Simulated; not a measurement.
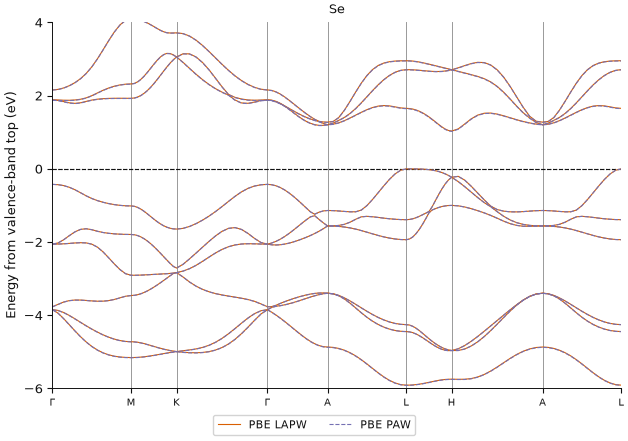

Band structures of Se, space group P3_121 (No. 152), 3 atoms in the cell, by two methods on the same cell. Each is counted from its own valence-band top.

Q: How do the methods compare?

A: The gap hardly changes: PBE LAPW gives a gap of 1.03 eV along the path and PBE PAW gives a gap of 1.02 eV along the path. Over the top 3 filled bands the two differ by 0.00 eV on average.

Settings. PBE LAPW: DFT, PBE, all-electron LAPW, scalar-relativistic, no spin polarisation, 6×6×5 k mesh, Fermi-Dirac smearing of 0.03 eV. PBE PAW: DFT, PBE, PAW with the program's default frozen-core files, scalar-relativistic, no spin polarisation, 6×6×5 k mesh, 420 eV cutoff, Fermi-Dirac smearing of 0.03 eV.

The atoms aren't at rest in this cell (largest force 0.4 eV/Å), so the relaxed material can differ.

Of two timed runs behind this (inputs of 3 atoms), the shorter took 47 s of wall time and the longer 87 s, on one thread of Arm Neoverse V1. The hosts were shared with other jobs. The program was a development build.
